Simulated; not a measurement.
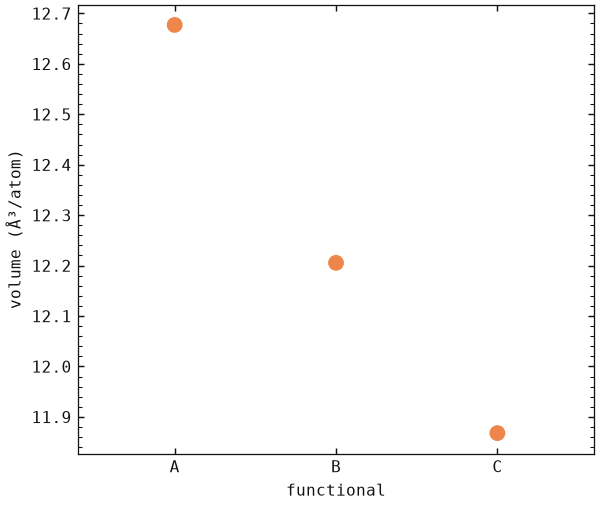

The plot gives the computed volume by functional for Li₃BrO, space group Pm-3m (No. 221). The labels are replaced by letters. In alphabetical order the cases are: PBE; PBE+D3(BJ); PBEsol.

Starting cell:
```
Li Br O
1.0
     4.05600    0.00000    0.00000
     0.00000    4.05600    0.00000
     0.00000    0.00000    4.05600
Li Br O
3 1 1
Direct
  0.50000 0.00000 0.00000
  0.00000 0.50000 0.00000
  0.00000 0.00000 0.50000
  0.50000 0.50000 0.50000
  0.00000 0.00000 0.00000
```

Calculation: volume and cell lengths of one structure relaxed by several density functionals; plane waves with PAW datasets, Γ-centred k mesh. All runs: no spin polarisation.

```tsv
setting	value
occupations	Gaussian
smearing width	0.02 eV
```

The space group named is that of the starting cell.

**Which letter stands for which functional?**

A: PBE (12.7 Å³/atom); B: PBEsol (12.2 Å³/atom); C: PBE+D3(BJ) (11.9 Å³/atom).

Timing: 3 of the runs behind this (inputs of 5 atoms) took 7 to 28 s of wall time each, on one thread of Intel Xeon at 2.5 GHz (Skylake/Cascade Lake), where recorded. Some hosts were shared, so the times are rough. The program was a development build.
